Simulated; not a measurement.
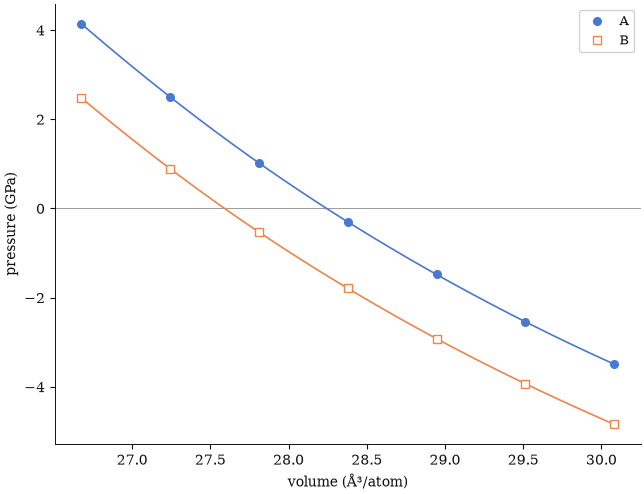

The figure shows the pressure against volume, with one curve for each functional, for Bi₂Se₃ (space group R-3m). The labels are replaced by letters. In alphabetical order the cases are: LDA; PBEsol.

Method: all-electron LAPW DFT, no spin polarisation; energies at scaled volumes of the given cell, shape and fractions fixed, counted from the fit's minimum, third-order Birch-Murnaghan fit. All runs: no spin polarisation.

- k mesh: 8×8×8
- occupations: Fermi–Dirac
- smearing width: 0.05 eV
- potentials: all electron LAPW, scalar relativistic

Q: Which letter stands for which functional?

A: A: PBEsol; B: LDA.

Limits of the calculation: spin-orbit coupling left out, heavy elements; the atomic fractions, and in a volume scan the shape, are frozen while scaling, which makes layered, chain and framework solids too stiff.

Timing: of two timed runs behind this (inputs of 5 atoms), the shorter took 8 min of wall time and the longer 9.3 min, on 4 threads of Intel Xeon at 2.5 GHz (Skylake/Cascade Lake). The hosts were shared with other jobs. The program was a development build.
